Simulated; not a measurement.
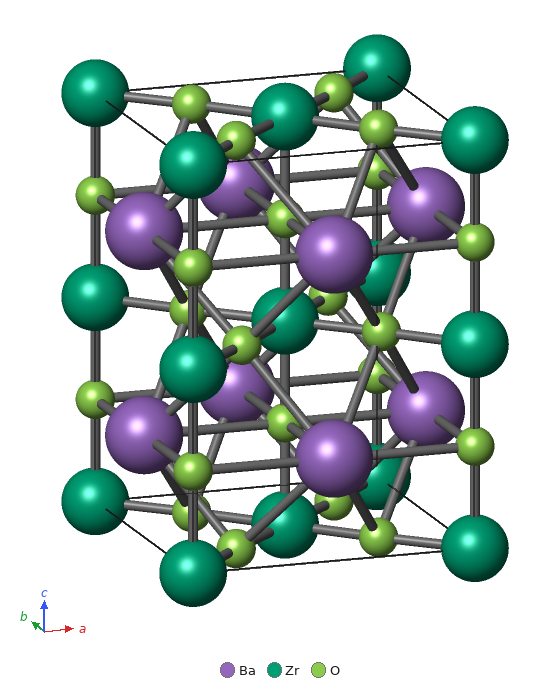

The figure gives a ball-and-stick picture of the atoms, viewed slightly off an axis. The edges of the conventional unit cell are marked.

BaZrO$_{3}$, space group I4/mcm (No. 140), a = 5.945 Å, b = 5.945 Å, c = 8.413 Å, α = 90.00°, β = 90.00°, γ = 90.00°. Provenance: a structure listed in the Materials Project. Earlier steps of the study may have refined or changed the cell and positions. It was the input of a calculation with the program.

This one geometry was computed with an electronic-structure code (DFT, plane waves, PAW) at six levels of theory: HSE06, PBE with spin-orbit coupling, PBE0, r2SCAN, dielectric-dependent PBE0 (fraction 1/eps_inf of PBE) and LC-wPBE. It was relaxed beforehand with r2SCAN.

**Which level gives the highest pressure at this volume, and what does that say about its equilibrium volume?**

Highest: PBE with spin-orbit coupling (2.4 GPa), which points to the largest equilibrium volume. Lowest, with the smallest volume: LC-wPBE (-2.3 GPa). Levels within 0.5 GPa of each other can't be told apart.

**How does the band gap change with the level of theory?**

PBE with spin-orbit coupling: a gap of 3.20 eV, direct; r2SCAN: a gap of 3.74 eV, direct; HSE06: a gap of 4.70 eV, direct; dielectric-dependent PBE0 (fraction 1/eps_inf of PBE): a gap of 5.04 eV, direct; PBE0: a gap of 5.45 eV, direct; LC-wPBE: a gap of 10.18 eV, direct.

**Collect the results in a table.**

| level | cutoff (eV) | k-mesh of the run's cell | gap (eV) | pressure (GPa) |
| --- | --- | --- | --- | --- |
| HSE06 | 420 | 4×4×4 | 4.70 | -1.5 |
| PBE with spin-orbit coupling | 420 | 6×6×6 | 3.20 | 2.4 |
| PBE0 | 420 | 4×4×4 | 5.45 | -1.5 |
| r2SCAN | 500 | 6×6×6 | 3.74 | 0.0 |
| dielectric-dependent PBE0 (fraction 1/eps_inf of PBE) | 420 | 4×4×4 | 5.04 | -0.8 |
| LC-wPBE | 420 | 4×4×4 | 10.18 | -2.3 |

Gaps are taken on the k-mesh, the band path or extra points of each run.

Time and hardware: 6 timed runs behind this (inputs of 10 atoms) needed 12 s to 1.7 min of wall time each (median 67 s), on 2 threads of AMD EPYC 7R13 (Zen 3), plus one NVIDIA H100 GPU for 5 of the runs. Of these: r2SCAN single point, 12 s on 2 threads; LC-wPBE single point, 61 s on one NVIDIA H100 GPU, with 2 threads; PBE0 single point, 73 s on one NVIDIA H100 GPU, with 2 threads; HSE06 single point, 79 s on one NVIDIA H100 GPU, with 2 threads. This isn't a like-for-like benchmark. The hosts were shared, so the times are rough. The program was a development build.
